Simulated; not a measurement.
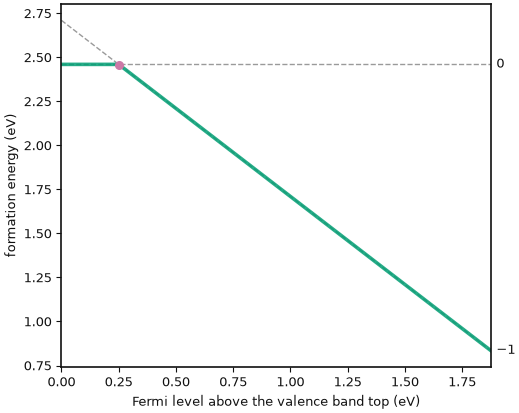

Calculation: charge states of a point defect in a periodic supercell, each relaxed, energies over the elements' standard states with the Fermi level at the host's valence band top, point-charge and potential alignment terms added, no band filling term, levels over that top; plane waves with PAW datasets; energies extrapolated to zero smearing. Level: PBEsol, allowed.

- host atoms in supercell: 36
- wave cutoff: 420 eV
- k mesh: 2×2×2
- occupations: Gaussian
- smearing width: 0.01 eV
- k shift: (0.5, 0.5, 0.5) (mesh steps)
- start displacement: 0.06 Å
- defect kind: substitution
- removed element: Ga
- added element: Zn
- defect place: (0.6667, 0.3333, 0.4992) (fraction of the host cell vector)
- host gap: 1.875 eV
- static dielectric xx yy zz: (10.1, 10.1, 11.18)

Cell as given: a = 3.183 Å, b = 3.183 Å, c = 5.185 Å, α = 90.00°, β = 90.00°, γ = 120.00°; 4 atoms.

**Figure.** Formation energy of each charge state against the Fermi level for substitution (removed Ga, added Zn) in GaN. The thick line follows the lowest charge state; the axis spans the host's computed gap.

The stable charge changes at 0.25 eV (0/−1) above the valence band top. Of the charges run, the lowest is 0 at the valence band top, −1 at mid-gap and −1 at the conduction band bottom, 1.88 eV higher. With the Fermi level at mid-gap the formation energy is 1.8 eV against the elements' standard states.

Caveats: charged cell in a neutralising background; coarse k mesh; narrow smearing for a metal; random start near the defect, other minima possible; small supercell.

Wall time of the runs with 36 atoms in the input: PBEsol single point, 13 s; PBEsol relaxation (2 runs), 3 to 8.6 min each. They ran on 4 threads of AMD EPYC (Zen 3). Launch command: `dft run input.yaml --threads 4 --pin off --max-ram 8192MiB --backend cpu --events-out ev --progress --plain --runs-dir out`. The times give a sense of scale, and aren't a controlled comparison. The machines were shared, and the program was a development build.
